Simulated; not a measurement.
```yaml
crystal:
  lattice:
    - [3.66478, 0.00000, 0.00000]
    - [-1.83239, 3.17380, 0.00000]
    - [0.00000, 0.00000, 23.43665]
  atoms:
    - { symbol: S, position: [0.33333, 0.66667, 0.19201] }
    - { symbol: Sn, position: [0.00000, 0.00000, 0.25533] }
    - { symbol: S, position: [0.66667, 0.33333, 0.31866] }
    - { symbol: S, position: [0.44444, 0.55556, 0.52091] }
    - { symbol: Sn, position: [0.11111, 0.88889, 0.58423] }
    - { symbol: S, position: [0.77778, 0.22222, 0.64756] }
```

The calculation used DFT PBE+D3(BJ), scalar-relativistic, plane waves, PAW.

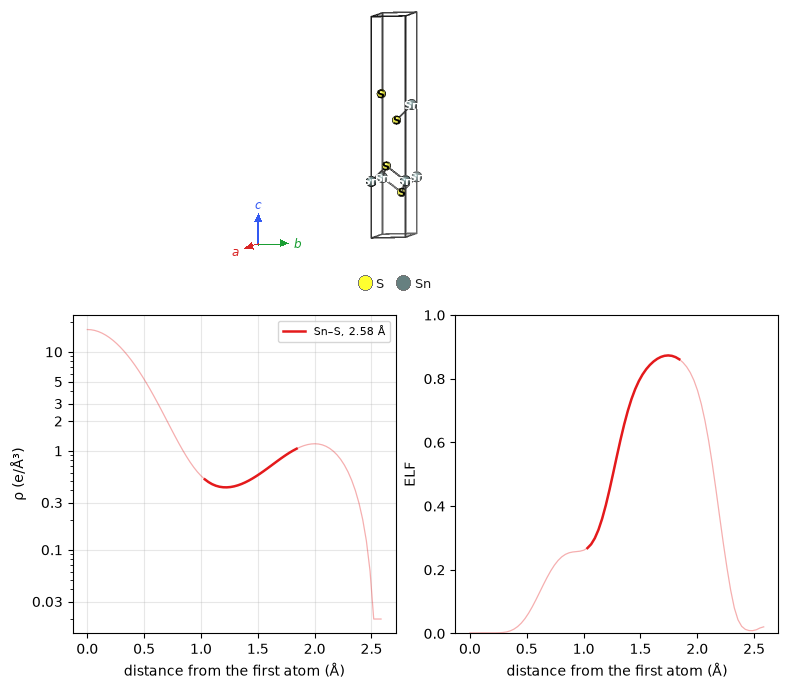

SnS$_{2}$ (slab). Valence pseudo-density and electron localisation function along straight lines between neighbouring atoms. Thin, pale parts lie inside the atomic spheres. The structure is drawn too.

In a PAW calculation such maps are meaningful between the atoms, not at the nuclei.

> What can be read from the curves?

Sn–S (2.58 Å): ρ at the midpoint is about 0.44 e/Å³; the ELF peaks at about 0.85 in the valence shell of S, 0.8 Å from its nucleus, and is about 0.55 at the midpoint.

The PBE+D3(BJ) single point behind this (6 atoms in its input) took 21 s of wall time on one thread of Arm Neoverse V2, with a peak memory of 0.47 GiB. The command was `dft run input.yaml --threads 1 --pin off --max-ram 3072MiB --backend cpu --events-out ev --progress --plain --runs-dir out`. The host was shared with other jobs. The program was a development build.
